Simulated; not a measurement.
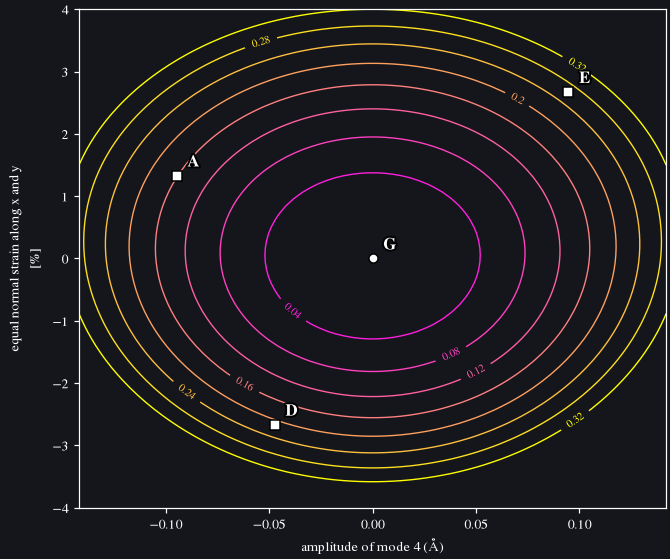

TaN (P6_3/mmc, No. 194; 4 atoms in the cell). The energy is mapped over a normal mode and a strain (zone-centre modes of the 4-atom cell of this scan) (x along [1 0 0], y along [1 2 0], z along [0 0 1] of the conventional cell). Coordinates scanned: (1) amplitude of mode 4 (149 cm⁻¹), largest displacement in the unstrained cell; (2) equal normal strain along x and y. Nothing is relaxed (the pattern is fixed in fractional coordinates). The scan uses a 7 × 7 grid; 28 points were computed and 21 follow by symmetry. Points are written as (first, second). Energies are in eV per cell, from the lowest grid point. The calculation used an electronic-structure code, DFT PBEsol, scalar-relativistic, plane waves, PAW. Settings: cutoff 520 eV, k-mesh 15×15×8 in the order of the run's cell vectors, gaussian smearing 0.15 eV, no spin polarisation.

Drawn: contour lines labelled in eV (none above 0.32), lettered points. Between grid points the surface is interpolated.

**What kind of point is each of A, D, E, G: minimum, saddle, maximum or slope?**

A: on a slope; D: on a slope; E: on a slope; G: minimum. (In these two coordinates alone; a stationary point may lie a little off the grid point.)

**Rank the lettered points by energy, lowest first.**

G (0.000 eV), A (0.161 eV), D (0.211 eV), E (0.264 eV).

PAW datasets: the set soft_1.

Cost: the run behind this (4 atoms in its input) took 12 min (wall time) on 2 threads of Arm Neoverse N1. Command: `dft run input.yaml --threads 2 --pin off --max-ram 4096MiB --backend cpu --events-out ev --progress --plain --runs-dir out`. The host was shared, so the time is rough. The program was a development build.
